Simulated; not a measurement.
The input:

```
crystal:
  lattice:
    - [0.0, 4.8584976966, 4.8584976966]
    - [4.8584976966, 0.0, 4.8584976966]
    - [4.8584976966, 4.8584976966, 0.0]
  atoms:
    - { symbol: Al, position: [0.0, 0.0, 0.0] }
    - { symbol: V, position: [0.3939437991, 0.3939437991, 0.3939437991], spin: 1.17 }
    - { symbol: V, position: [0.8181686026, 0.3939437991, 0.3939437991], spin: 1.17 }
    - { symbol: V, position: [0.3939437991, 0.3939437991, 0.8181686026], spin: 1.17 }
    - { symbol: V, position: [0.3939437991, 0.8181686026, 0.3939437991], spin: 1.17 }
    - { symbol: S, position: [0.6286602598, 0.6286602598, 0.6286602598] }
    - { symbol: S, position: [0.1140192206, 0.6286602598, 0.6286602598] }
    - { symbol: S, position: [0.6286602598, 0.6286602598, 0.1140192206] }
    - { symbol: S, position: [0.6286602598, 0.1140192206, 0.6286602598] }
    - { symbol: S, position: [0.1353696973, 0.1353696973, 0.1353696973] }
    - { symbol: S, position: [0.593890908, 0.1353696973, 0.1353696973] }
    - { symbol: S, position: [0.1353696973, 0.1353696973, 0.593890908] }
    - { symbol: S, position: [0.1353696973, 0.593890908, 0.1353696973] }
basis:
  ecutwfc: 420
kpoints:
  mp_grid: { grid: [6, 6, 6] }
  band_path:
    path:
      - [[0.0, 0.0, 0.0], [-0.5, -0.5, 0.0], [-0.375, -0.375, 0.25]]
      - [[-0.375, 0.0, 0.375], [0.0, 0.0, 0.0], [0.0, 0.0, 0.5], [-0.5, -0.25, 0.25], [-0.5, -0.5, 0.0]]
    npoints: 10
hamiltonian:
  xc: pbesol
scf:
  occupations: { method: gaussian, width: 0.1 }
  n_extra_bands: 32
output:
  forces: true
  stress: true
  eigenvalues: true
  populations: true
  dos: { projected: true, de: 0.02, nscf_kmesh: { grid: [9, 9, 9] } }
  bader: false
  write_density: true
  write_potential: true
  elf: true
  volumetric_format: npy
magnetization:
  spin_polarized: true
```

Launched with:
```bash
dft run input.yaml --threads 4 --pin off --max-ram 10240MiB --backend cpu --events-out ev --progress --plain --runs-dir out
```

Predict the main features of the band structure. The path is Γ–X–U|K–Γ–L–W–X.

A metal: bands cross the Fermi level along this path. At X the nearest levels lie 0.06 eV below and 0.19 eV above the Fermi level. 12 bands within 1.5 eV of the Fermi level are narrower than 0.3 eV along the path; they lie between −0.2 and 1.5 eV and signal localised states.

The atoms aren't at rest in this cell (largest force 0.7 eV/Å), so the relaxed material can differ. Some starting moments didn't survive the run. The cell is at −6 GPa in this functional.

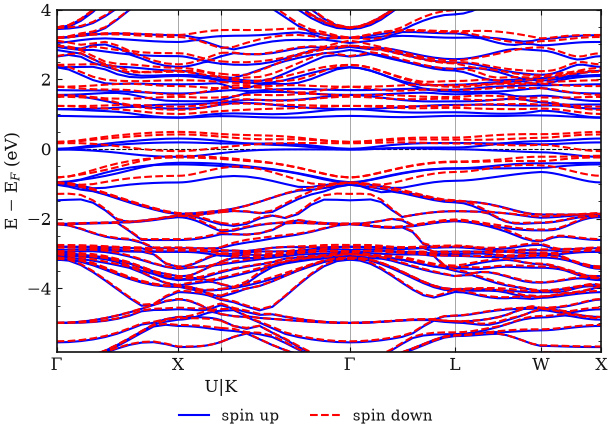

Band structure. Energies are counted from the Fermi level.

The PBEsol single point behind this (13 atoms in its input) took 4.5 min (wall time) on 4 threads of Intel Xeon Platinum 8375C (Ice Lake), with a peak memory of 3.1 GiB. The host was shared with other jobs. The program was a development build.
